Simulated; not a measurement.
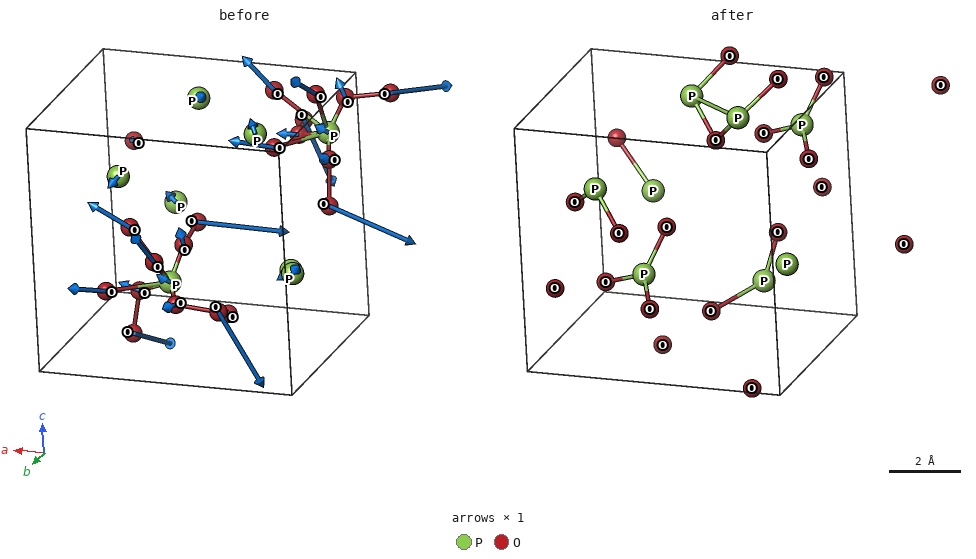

The structure of a crystal of P2O5 (set up in R3c) before (left) and after (right) a relaxation, at one scale. The blue arrows give the displacements, at their true length.

The picture is a ball-and-stick view of the cell of the calculation (origin shifted), seen from a free direction.

Method: DFT, PBE, plane-wave PAW, default files, scalar-relativistic. Set-up: plane-wave cutoff 420 eV; k-point mesh 3 × 3 × 3; occupations fermi dirac; smearing width 0.02 eV; no spin polarisation; atoms relaxed in a fixed cell; force threshold 0.02 eV/Å; at most 60 steps.

Question: Describe what moved and what it gained.

Answer: The run was cut off at its time limit before the relaxation converged, so the last structure is only a point on the way. After 23 geometry steps the energy has fallen by 4939 meV per atom. The largest force component goes from 69 to 0.39 eV/Å. The largest moves, 2.71 Å, are those of O atoms. By element the largest moves are O 2.71 Å, P 0.56 Å. The cell stays as it was. Some distances before and after: O–O 1.346 → 3.809 Å, O–P 2.173 → 4.475 Å, O–P 3.099 → 1.448 Å, O–O 1.627 → 2.710 Å. New near contacts form: O–P (2.22 → 1.63 Å), O–P (2.24 → 1.86 Å), O–P (2.65 → 1.62 Å), O–P (3.10 → 1.45 Å). Near contacts open: O–O (1.35 → 3.81 Å), O–P (1.95 → 2.86 Å). The space group stays R3c (No. 161). The run took 16 min on 1 thread of Arm Neoverse V1 (shared host), peak memory 0.78 GiB.
